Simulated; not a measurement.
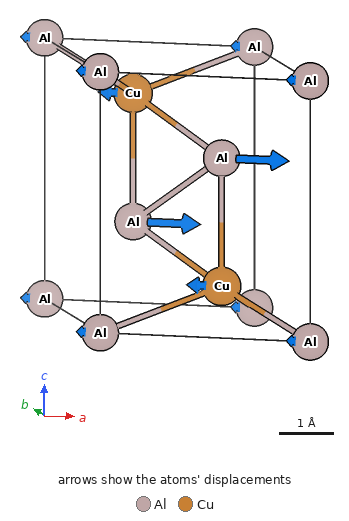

Lattice vibrations of a crystal of Al3Cu2, at the zone centre. The optical levels lie at 126 (×2), 157, 189, 205 (×2), 277 (×2), 327 (×2), 329, 362 cm⁻¹. One mode is drawn. The blue arrows give the relative displacements of the atoms. The picture is a ball-and-stick view of the cell of the calculation, seen slightly off an axis.

Theory: DFT LDA, scalar-relativistic, plane waves, PAW. (plane-wave cutoff 420 eV; k-point mesh 12 × 12 × 8; occupations fermi dirac; smearing width 0.15 eV; no spin polarisation)

The frequencies depend somewhat on the k-mesh and the smearing.

> Which of these frequencies is the drawn mode's?

The level at 205 cm⁻¹. This is the E_u mode (doubly degenerate; one member of the set is drawn), optical level 4 of 8, counted from below, infrared-active by symmetry. The Al (2d) sublattice moves against the Cu and Al (1a) sublattices, along a; the kinetic energy is shared as Al 74 %, Cu 26 %. In this calculation the crystal has no gap, so free carriers would screen its infrared response.

Run time: a run of the LDA phonon calculation behind this needed 5 min (wall time) on 2 threads of Arm Neoverse V1, with a peak memory of 2.2 GiB. Command: `dft run input.yaml --threads 2 --pin off --max-ram 7168MiB --backend cpu --events-out ev --progress --plain --runs-dir out`. The host was shared, so the time is rough. The program was a development build.
